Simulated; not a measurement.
**Two runs on YbB$_{2}$**

System: YbB$_{2}$ (3 atoms in the cell).
Method of run 1: DFT, LDA, plane waves, PAW, no spin polarisation.

The structure derives from an entry of the Crystallography Open Database. Text and figures count atoms from 1; the logs count them from 0 in places.

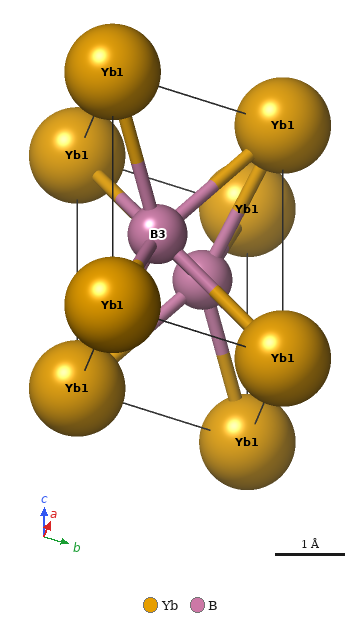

Figure 1. The input geometry (ball-and-stick view of the cell of the calculation, seen at an oblique angle; atoms are numbered from 1 in the order of the input).

### Input, run 1
```yaml
crystal:
  lattice:
    - [3.21962, 0.0, 0.0]
    - [-1.60981, 2.78827037, 0.0]
    - [0.0, 0.0, 3.6962779]
  atoms:
    - { symbol: Yb, position: [0.0, 0.0, 0.0] }
    - { symbol: B, position: [0.3333, 0.6667, 0.5] }
    - { symbol: B, position: [0.6666, 0.3333, 0.5] }
  symmetry: { tolerance: 0.0003 }
kpoints:
  mp_grid: { grid: [6, 6, 5], shift: [0, 0, 0] }
magnetization:
  spin_polarized: false
scf:
  occupations: { method: fermi_dirac }
  convergence: { dr2_threshold: 1.0e-08 }
hamiltonian:
  pseudopotentials: { kind: paw }
  xc: lda
basis:
  ecutwfc: 500
output:
  forces: true
  stress: true
  eigenvalues: true
```

Command:
```bash
dft run input.yaml --threads 1 --pin off --max-ram 2560MiB --backend cpu --events-out ev --progress --plain --runs-dir out
```

Hardware: 1 thread of an x86-64 CPU, shared host.

### Output, shortened to warnings, some set-up lines, iterations and results (run 1)
```
Warning: the atoms were moved onto the symmetric positions of the space group found under crystal.symmetry.tolerance 3.0e-4 (fractional; no operation is sought that the atoms, as they stand in a round, miss by more than twice it, and no atom is moved by as much as it), and the run uses the moved positions. Before a round's move an operation carried an atom to 2.15e-4 Å from where it should land, …
Warning: output.stress: scf.convergence.dr2_threshold = 1e-8 eV is looser than the 3e-10 eV advised for a printed stress (1e-10 eV for each atom of the cell: 3). What an SCF threshold leaves in a stress goes as its square root, and in the free energy as the threshold itself, and one threshold admits the most on a small cell: of the crystals measured, under no hybrid functional and no lock of the …
Basis set: ecut = 500 eV, 823 PW (Γ)
Symmetry: 24 space group operations
k-points: 21 of 180
Initial density: superposition of atomic densities (neutral atoms: chi_scale 0, normalization atom), corrected by the library's trained network
[...]
SCF iter   1: F=—  HF=-13861.737731 eV  |F-HF|=—  |Δ(HF+E_count)|=         —  Δρ=1.45e-2  dr2=6.35e-2  ethr=1.77e-3  ⟨swp⟩=5.3  Hψ=1895  notcnv=0
SCF iter   2: F=—  HF=-13861.732806 eV  |F-HF|=—  |Δ(HF+E_count)|=   4.93e-3  Δρ=8.67e-3  dr2=2.53e-2  ethr=2.12e-4  ⟨swp⟩=1.4  Hψ=615  notcnv=0
SCF iter   3: F=—  HF=-13861.731094 eV  |F-HF|=—  |Δ(HF+E_count)|=   1.71e-3  Δρ=3.14e-3  dr2=1.61e-3  ethr=8.42e-5  ⟨swp⟩=1.9  Hψ=529  notcnv=0
SCF iter   4: F=—  HF=-13861.730086 eV  |F-HF|=—  |Δ(HF+E_count)|=   1.01e-3  Δρ=7.98e-4  dr2=1.88e-4  ethr=5.36e-6  ⟨swp⟩=2.1  Hψ=674  notcnv=0
SCF iter   5: F=—  HF=-13861.730081 eV  |F-HF|=—  |Δ(HF+E_count)|=   4.95e-6  Δρ=6.58e-4  dr2=6.02e-5  ethr=6.27e-7  ⟨swp⟩=2.3  Hψ=685  notcnv=0
SCF iter   6: F=—  HF=-13861.730045 eV  |F-HF|=—  |Δ(HF+E_count)|=   3.58e-5  Δρ=1.01e-4  dr2=2.04e-6  ethr=2.01e-7  ⟨swp⟩=2.0  Hψ=709  notcnv=0
SCF iter   7: F=—  HF=-13861.730046 eV  |F-HF|=—  |Δ(HF+E_count)|=   9.01e-8  Δρ=8.03e-6  dr2=1.15e-8  ethr=6.79e-9  ⟨swp⟩=2.0  Hψ=723  notcnv=0
SCF iter   8: F=—  HF=-13861.730046 eV  |F-HF|=—  |Δ(HF+E_count)|=   1.55e-9  Δρ=1.56e-6  dr2=3.12e-10  ethr=3.33e-11  ⟨swp⟩=6.9  Hψ=2212  notcnv=0
SCF iter   9: F=-13861.730046 eV  HF=-13861.730046 eV  |F-HF|=1.80e-9  |Δ(HF+E_count)|=   1.06e-9  Δρ=4.64e-7  dr2=2.62e-11  ethr=1.04e-12  ⟨swp⟩=4.0  Hψ=1373  notcnv=0
SCF 1 converged in 9 iterations: F = -13861.730046 eV  dr2 = 2.62e-11
SCF converged after 9 iterations
Free energy (F): -13861.730046 eV
Harris-Foulkes:  -13861.730046 eV  (|F-HF|=1.80e-9)
Internal energy: -13861.593576 eV  (E = F + TS)
E sigma→0 (E₀):  -13861.661811 eV
Entropy (-TS):   -0.136469 eV (-45.490 meV/atom)
Fermi energy:    15.181031 eV
--- Per-component energies (eV) ---
  E_band       = 173.205382
  E_kinetic    = 470.119246
  E_local      = -5598.616103  (includes V_loc(G=0)·N_el)
  E_nonlocal   = 552.460943
  E_hartree    = 2455.183374
  E_xc         = -234.250954
  E_vxc        = -290.049698  (∫ρ·V_xc dr)
  E_paw        = -7249.284944  (= ΣΔE_a)
  E_vpaw       = 128.924316  (= ΣTr[D̂ρ^β])
  E_aug_tail   = -0.000003  (compensation charges beyond the density's cutoff)
  E_ewald      = -4259.480570
  E_core_change = 2.275434  (= ΣΔE_core)
  E_smearing   = -0.136469  (= −TS)
  E_closure    = -0.000000  (closes the sum)
  Σ components = -13861.730046   (vs F -13861.730046, Δ=0.00e0)
--- Forces (eV/Å), atoms counted from 1 ---
  atom   1  Yb    -0.00000000     0.00000000     0.00000000
  atom   2  B     -0.00000000    -0.00000000     0.00000000
  atom   3  B      0.00000000     0.00000000     0.00000000
  max |Σ_I F_I| component: 3.70e-17 eV/Å
--- Stress (GPa, compression-positive) ---
       -5.014826       0.000000       0.000000
       -0.000000      -5.014826       0.000000
        0.000000       0.000000       2.279553
  P = ⅓ Tr σ = -2.5834 GPa (-25.834 kbar)
```

For run 2 the input was changed thus:
```diff
-  symmetry: { tolerance: 0.0003 }
+  symmetry: { detect: false }
-  convergence: { dr2_threshold: 1.0e-08 }
-  xc: lda
+  xc: r2scan
```

Predict how the results change.

The total energies belong to different methods, so their difference says nothing on which is more stable or more accurate. The pressure goes from −2.58 to 7.08 GPa. The functional changes from LDA to r2SCAN. The SCF takes 10 iterations against 9. The irreducible k-points go from 21 to 92.

### Output, shortened to warnings, some set-up lines, iterations and results (run 2)
```
Basis set: ecut = 500 eV, 823 PW (Γ), exchange–correlation on 96×96×108 points (64 copies of the dense FFT grid, shifted against one another)
Symmetry: 1 space group operations
k-points: 92 of 180 (time reversal used)
Initial density: superposition of atomic densities (neutral atoms: chi_scale 0, normalization atom), corrected by the library's trained network
[...]
SCF iter   1: F=—  HF=-14120.389702 eV  |F-HF|=—  |Δ(HF+E_count)|=         —  Δρ=5.45e-2  dr2=8.36e-1  dr2_τ=2.49e-1  ethr=1.77e-3  ⟨swp⟩=5.8  Hψ=8834  notcnv=0
SCF iter   2: F=—  HF=-14122.258958 eV  |F-HF|=—  |Δ(HF+E_count)|=    1.87e0  Δρ=2.48e-1  dr2=1.65e1  dr2_τ=4.79e-2  ethr=1.77e-3  ⟨swp⟩=4.6  Hψ=4876  notcnv=0  defer=21  …
SCF iter   3: F=—  HF=-14120.418271 eV  |F-HF|=—  |Δ(HF+E_count)|=    1.84e0  Δρ=5.58e-3  dr2=7.27e-3  dr2_τ=2.69e-4  ethr=1.77e-3  ⟨swp⟩=3.8  Hψ=5618  notcnv=0
SCF iter   4: F=—  HF=-14120.413031 eV  |F-HF|=—  |Δ(HF+E_count)|=   5.24e-3  Δρ=2.61e-3  dr2=3.10e-3  dr2_τ=1.76e-4  ethr=2.42e-5  ⟨swp⟩=2.1  Hψ=3634  notcnv=0
SCF iter   5: F=—  HF=-14120.412749 eV  |F-HF|=—  |Δ(HF+E_count)|=   2.81e-4  Δρ=2.59e-3  dr2=1.51e-3  dr2_τ=1.38e-5  ethr=1.03e-5  ⟨swp⟩=2.5  Hψ=2790  notcnv=0
SCF iter   6: F=—  HF=-14120.412712 eV  |F-HF|=—  |Δ(HF+E_count)|=   3.79e-5  Δρ=1.27e-3  dr2=4.39e-4  dr2_τ=4.82e-6  ethr=5.03e-6  ⟨swp⟩=1.0  Hψ=1748  notcnv=0
SCF iter   7: F=—  HF=-14120.412649 eV  |F-HF|=—  |Δ(HF+E_count)|=   6.28e-5  Δρ=4.05e-4  dr2=6.83e-5  dr2_τ=9.07e-7  ethr=1.46e-6  ⟨swp⟩=1.4  Hψ=2141  notcnv=0
SCF iter   8: F=—  HF=-14120.412642 eV  |F-HF|=—  |Δ(HF+E_count)|=   7.16e-6  Δρ=2.18e-4  dr2=1.18e-5  dr2_τ=1.76e-8  ethr=2.28e-7  ⟨swp⟩=2.2  Hψ=2647  notcnv=0
SCF iter   9: F=—  HF=-14120.412641 eV  |F-HF|=—  |Δ(HF+E_count)|=   2.46e-7  Δρ=5.10e-5  dr2=6.69e-7  dr2_τ=3.19e-9  ethr=3.94e-8  ⟨swp⟩=1.0  Hψ=1748  notcnv=0
SCF iter  10: F=-14120.412641 eV  HF=-14120.412641 eV  |F-HF|=5.27e-8  |Δ(HF+E_count)|=   4.23e-8  Δρ=1.25e-5  dr2=2.84e-8  dr2_τ=1.92e-9  ethr=3.33e-10  ⟨swp⟩=3.8  Hψ=8613  …
SCF 1 converged in 10 iterations: F = -14120.412641 eV  dr2 = 2.84e-8
SCF converged after 10 iterations
Free energy (F): -14120.412641 eV
Harris-Foulkes:  -14120.412641 eV  (|F-HF|=5.27e-8)
Internal energy: -14120.277759 eV  (E = F + TS)
E sigma→0 (E₀):  -14120.345200 eV
Entropy (-TS):   -0.134882 eV (-44.961 meV/atom)
Fermi energy:    15.501861 eV
--- Per-component energies (eV) ---
  E_band       = 169.961176
  E_kinetic    = 470.093461
  E_local      = -5587.083550  (includes V_loc(G=0)·N_el)
  E_nonlocal   = 536.809656
  E_hartree    = 2458.157957
  E_xc         = -231.796769
  E_vxc        = -322.947232  (∫ρ·V_xc dr)
  E_paw        = -7507.790268  (= ΣΔE_a)
  E_vpaw       = 138.436246  (= ΣTr[D̂ρ^β])
  E_aug_tail   = -0.000001  (compensation charges beyond the density's cutoff)
  E_vtau       = 18.327242  (kinetic-family band-sum trace: ∫τ·v_τ [+ j·A + Jᵃ·Aᵃ] dr)
  E_ewald      = -4259.480567
  E_core_change = 0.812322  (= ΣΔE_core)
  E_smearing   = -0.134882  (= −TS)
  E_closure    = 0.000000  (closes the sum)
  Σ components = -14120.412641   (vs F -14120.412641, Δ=0.00e0)
--- Forces (eV/Å), atoms counted from 1 ---
  atom   1  Yb    -0.00106966    -0.00000111    -0.00000345
  atom   2  B      0.00054021    -0.00132718    -0.00000290
  atom   3  B      0.00053609     0.00132701    -0.00000290
  max |Σ_I F_I| component: 9.24e-6 eV/Å
--- Stress (GPa, compression-positive) ---
        4.381902      -0.000033      -0.000105
       -0.000033       4.375259      -0.000082
       -0.000094      -0.000073      12.469258
  P = ⅓ Tr σ = 7.0755 GPa (70.755 kbar)
```

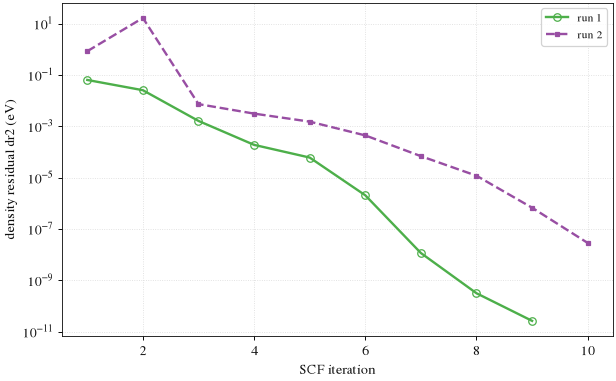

Figure 2. Convergence of the two runs: density residual dr2 against the SCF iteration. Run 1 takes 9 iterations in all, and run 2 takes 10.

### The two runs side by side

| quantity | run 1 | run 2 |
| --- | --- | --- |
| outcome | converged | converged |
| free energy per atom (eV) | −4620.5767 | −4706.8042 |
| energy per atom, smearing taken to zero (eV) | −4620.5539 | −4706.7817 |
| pressure (GPa) | −2.58 | 7.08 |
| largest force (eV/Å) | 0.000 | 0.001 |
| SCF iterations | 9 | 10 |
| irreducible k-points | 21 | 92 |
| plane waves at Γ | 823 | 823 |
| wall time (shared host) | 1 s | 10 s |

For run 1: Warnings: the SCF threshold is looser than advised for the printed stress; the structure was made exactly symmetric.
